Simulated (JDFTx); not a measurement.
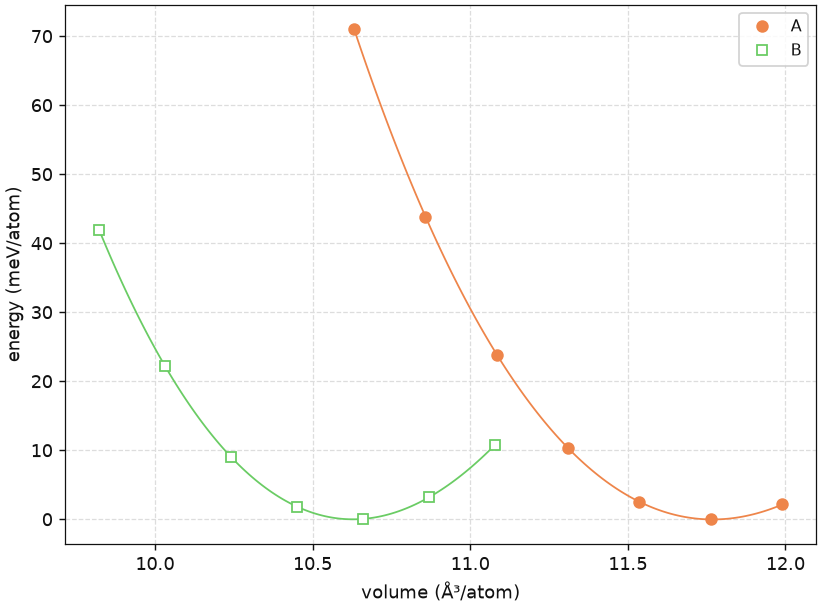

The figure compares two calculations of the energy against volume, each curve from its own zero. The first is for AlN, space group P6_3mc (No. 186).

The cell holds 4 atoms.

How it was computed, with JDFTx 1.7.0 (patched build): plane-wave DFT, no spin polarisation; energies at scaled volumes of the given cell, shape and fractions fixed, counted from the fit's minimum, third-order Birch-Murnaghan fit. Level: PBE.

- k mesh: 10×10×6
- occupations: Fermi–Dirac
- smearing width: 0.05 eV
- potentials: PseudoDojo SR PBE 0.5 standard
- wave cutoff: 1143 eV
- density cutoff: 9143 eV

In the second, Al is replaced by Ga on all its sites, which gives GaN in the same structure. The second calculation uses k mesh 10×10×5.

Which of A and B is the second calculation, and what did the change do?

Answer. A. The equilibrium volume rises from 10.63 to 11.77 Å³/atom (+11 %) and the bulk modulus falls from 194 to 173 GPa (−11 %).

For both, limits of the calculation: the atomic fractions, and in a volume scan the shape, are frozen while scaling, which makes layered, chain and framework solids too stiff.

V0 and the bulk modulus come from third-order Birch–Murnaghan fits.
